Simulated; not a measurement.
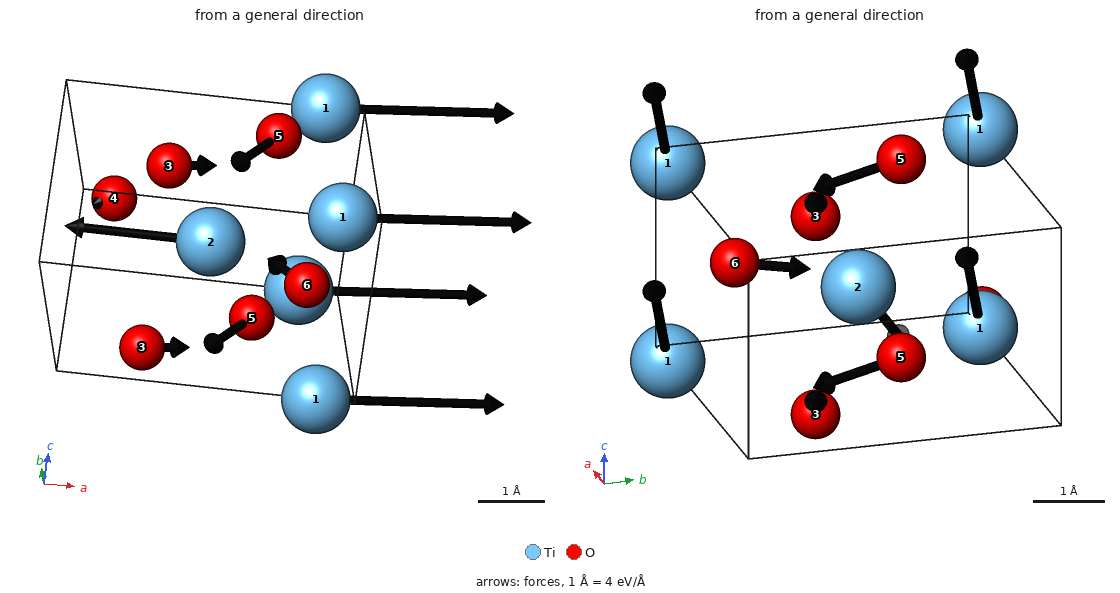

This spheres-only model is shown from two general directions. The wireframe shows the simulation cell. The arrows are the computed forces on the atoms.

System: TiO₂. All computed values are from DFT r2SCAN+U, scalar-relativistic, plane waves, PAW. Settings: 500 eV cutoff, k-mesh 6×6×8, Gaussian smearing of 0.05 eV, U_eff = 4.00 eV on Ti d, no spin polarisation.

Question: Would an optimiser stop at this geometry?

Answer: No. The atoms still feel forces of up to about 10 eV/Å, far above a usual threshold of 0.01 to 0.03 eV/Å.

Question: Where does the largest force act?

Answer: Ti1, about 10 eV/Å.

The initial geometry was a structure as deposited in the Crystallography Open Database. The cell was then strained or its atoms displaced on purpose. It was run through an electronic-structure code as a DFT input.

Timing: the r2SCAN+U single point behind this (6 atoms in its input) took 27 s of wall time on 2 threads of AMD EPYC 7R43 (Zen 3), with a peak memory of 0.76 GiB. The host was shared, and the program was a development build.
